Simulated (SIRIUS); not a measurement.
## Energy of TaRu along an even scaling of the cell

System: TaRu (Pm-3m, 2 atoms in the cell).
Method: Kohn-Sham DFT of a periodic cell, PBEsol, dojo-sr-pbesol-0.4.1-standard, no spin polarisation (SIRIUS 7.12.0).

The 7 runs differ only in the geometry, by an even scaling of the cell at fixed fractional positions. The structure derives from an entry of the Crystallography Open Database.

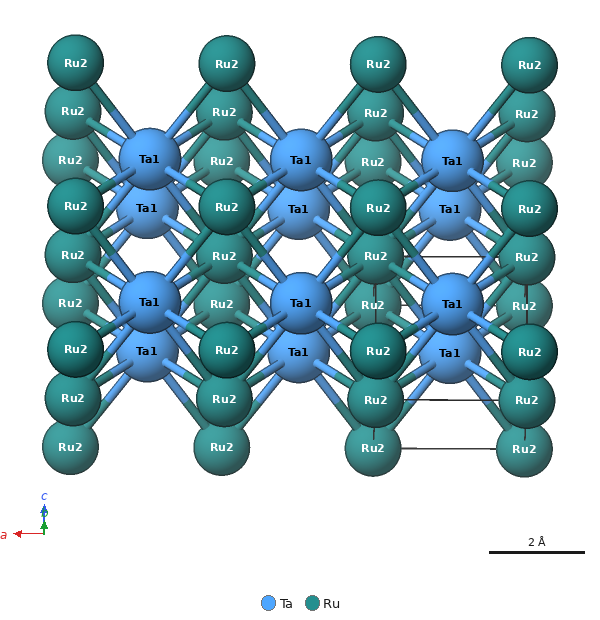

Figure 1. The structure of run 4 (ball-and-stick view of the cell of the calculation, repeated 3 × 2 × 2, seen at an oblique angle; atoms are numbered from 1 in the order of the input). An atom can appear more than once, as a periodic image.

### Input of run 4
```
{
  "control": {
    "processing_unit": "cpu",
    "verbosity": 2,
    "num_bands_to_print": 23,
    "print_forces": true,
    "print_stress": true
  },
  "parameters": {
    "electronic_structure_method": "pseudopotential",
    "xc_functionals": ["XC_GGA_X_PBE_SOL", "XC_GGA_C_PBE_SOL"],
    "gk_cutoff": 9.2,
    "pw_cutoff": 18.4,
    "ngridk": [8, 8, 8],
    "shiftk": [0, 0, 0],
    "smearing": "fermi_dirac",
    "smearing_width": 0.0018374661,
    "num_bands": 23,
    "num_mag_dims": 0,
    "num_dft_iter": 100,
    "energy_tol": 1e-08,
    "density_tol": 1e-06
  },
  "iterative_solver": {
    "type": "davidson",
    "min_tolerance": 1e-10
  },
  "mixer": {
    "type": "anderson",
    "beta": 0.7,
    "max_history": 8
  },
  "settings": {
    "tol_ne": 1e-10,
    "pseudo_grid_cutoff": 6.5
  },
  "unit_cell": {
    "lattice_vectors": [
      [1.0, 0.0, 0.0],
      [0.0, 1.0, 0.0],
      [0.0, 0.0, 1.0]
    ],
    "lattice_vectors_scale": 6.0225571592,
    "atom_coordinate_units": "lattice",
    "atom_types": ["Ta", "Ru"],
    "atom_files": {
      "Ru": "Ru.json",
      "Ta": "Ta.json"
    },
    "atoms": {
      "Ta": [
        [0.5, 0.5, 0.5]
      ],
      "Ru": [
        [0.0, 0.0, 0.0]
      ]
    }
  }
}
```

Command:
```bash
upf_to_json Ru.upf
upf_to_json Ta.upf
OMP_NUM_THREADS=1 sirius.scf --input=sirius.json --output=out.json --task=0
```

Lattice vectors (Å) and fractional positions of run 4:
```
   3.187000    0.000000    0.000000
   0.000000    3.187000    0.000000
   0.000000    0.000000    3.187000
Ta  0.500000  0.500000  0.500000
Ru  0.000000  0.000000  0.000000
```

Run 6 has the same physical settings and fractional positions; its lattice vectors (Å) are:
```
   3.228939    0.000000    0.000000
   0.000000    3.228939    0.000000
   0.000000    0.000000    3.228939
```

### Results, with one run withheld

```csv
run,volume per atom (Å³),"free energy per atom, from the lowest run given (meV)",pressure (GPa)
1,15.214,5.07,5.50
2,15.538,0.00,−0.43
3,15.861,6.28,−5.74
4,16.185,22.72,−10.50
5,16.509,48.24,−14.75
6,16.833,?,?
7,17.156,122.83,−21.95
```

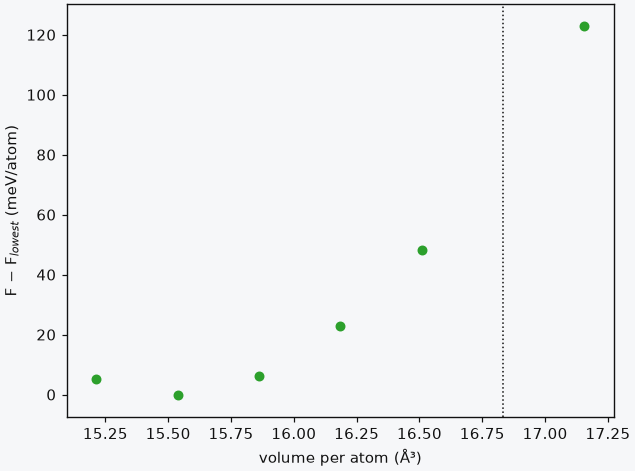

Figure 2. Free energy per atom of the runs given; the dotted line marks run 6.

Estimate the energy of run 6 from the others.

A cubic polynomial in V^(−2/3) (the Birch–Murnaghan form), fitted to the 6 runs given, misses them by at most 0.01 meV per atom. With x = V^(−2/3) − 0.15712 Å⁻², it reads F = 15.048 − 8264.7 x + 1.1295e+06 x² + 1.0541e+06 x³ (meV per atom). At run 6 it gives 81.95 meV per atom, and the run itself gives 81.90. The slope of the fit gives a pressure −dF/dV of −18.54 GPa there, and the run prints −18.55 GPa. The fit has its minimum at 15.514 Å³ per atom, where V d²F/dV² gives 271 GPa: the bulk modulus at this level, since symmetry fixes the shape and the positions.

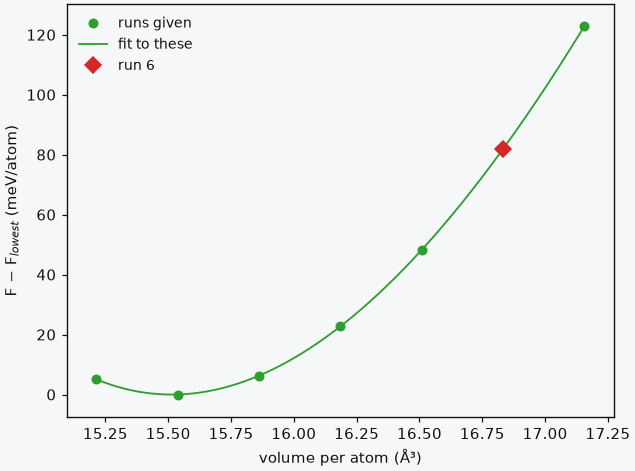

Figure 3. The fit and the withheld run.

### Some lines of the output (run 6)
```
[...]
[find] Efermi                         :       0.73306039
[find] Total energy                   :    -166.11824425 (Ha),    -332.23648849 (Ry)
[find] Free energy (E-TS)             :    -166.11928964 (Ha),    -332.23857927 (Ry)
[find] Efermi                         :       0.73306772
[find] Total energy                   :    -166.11824426 (Ha),    -332.23648852 (Ry)
[find] Free energy (E-TS)             :    -166.11928964 (Ha),    -332.23857928 (Ry)
[find] Efermi                         :       0.73306684
[find] Total energy                   :    -166.11824427 (Ha),    -332.23648855 (Ry)
[find] Efermi                         :       0.73306695
[find] Total energy                   :    -166.11824429 (Ha),    -332.23648857 (Ry)
[find] Efermi                         :       0.73306718
[find] Total energy                   :    -166.11824429 (Ha),    -332.23648858 (Ry)
[find] Efermi                         :       0.73306727
[find] Efermi                         :       0.73306715
```

Notes: Spin–orbit coupling is left out, which matters for Ta.

Timing: 7 timed runs behind this (PBEsol single point; inputs of 2 atoms) took 19 to 23 s of wall time each (median 22 s), on one thread of AMD EPYC 9R45 (Zen 5). The hosts were shared with other jobs.
